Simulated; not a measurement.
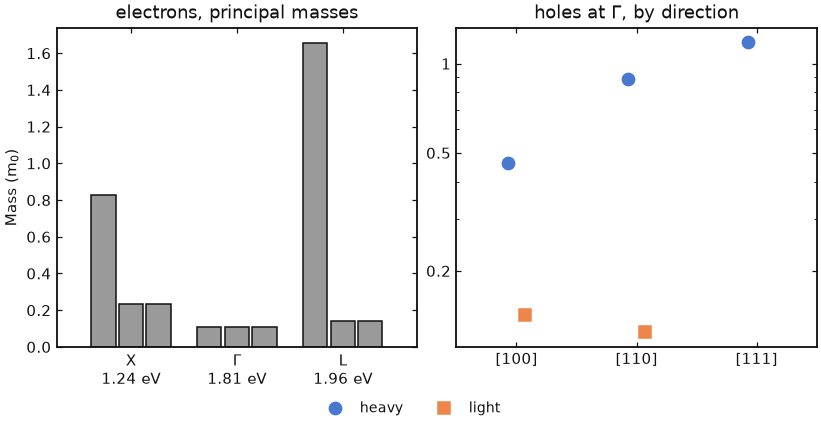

Effective masses at the band extrema of zincblende AlAs, space group F-43m, 2 atoms in the primitive cell, in a cell relaxed beforehand (cubic a = 5.675 Å), in units of the free-electron mass, from finite differences of the levels. Left, the three principal masses of each conduction valley, with its energy above the valence top; right, the masses of the bands that meet at the valence top. The light hole along [111] is left out. Each mass comes from the mean inverse mass of a pair of spin states, which spin-orbit coupling splits away from the extremum where the crystal has no centre of inversion.

Computed with an electronic-structure code: PBEsol, built-in PAW set, spin-orbit coupling, no magnetisation, 8×8×8 k mesh, 420 eV cutoff.

Hole masses: heavy 0.462 and light 0.142 along [100], heavy 1.18 along [111].

> Estimate the light-hole mass along [111] from the Luttinger form.

Along [100] the inverse masses are γ1 ∓ 2γ2, so γ1 = 4.60 and γ2 = 1.22. Along [111] they are γ1 ∓ 2γ3 and add up to 2γ1, which gives a light mass of 0.12. The run gives 0.12, and γ3 = 1.87.

> What are the masses of the lowest valley?

It lies at X, 1.24 eV above the valence top, with one mass of 0.827 and two of 0.234. Its 3 equivalent valleys give a density-of-states mass N^(2/3) (m1 m2 m3)^(1/3) = 0.742, and averaged over them a conductivity mass 3/(1/m1 + 1/m2 + 1/m3) = 0.308.

Not shown: a further valence band at Γ, 0.302 eV under the top.

| valley | energy (eV) | valleys | m1 | m2 | m3 |
| --- | --- | --- | --- | --- | --- |
| X | 1.24 | 3 | 0.827 | 0.234 | 0.234 |
| Γ | 1.81 | 1 | 0.107 | 0.107 | 0.107 |
| L | 1.96 | 4 | 1.66 | 0.14 | 0.14 |

The PAW data sets were made with another functional. LDA, GGA and most meta-GGA functionals understate gaps. An understated gap makes light masses too light.

The run behind this (2 atoms in its input) took 6.2 s on one thread of AMD EPYC 9R45 (Zen 5), with a peak memory of 0.41 GiB. Launch command: `dft run input.yaml --threads 1 --pin off --max-ram 3072MiB --backend cpu --events-out ev --progress --plain --runs-dir out`. The host was shared, so the time is rough. The program was a development build.
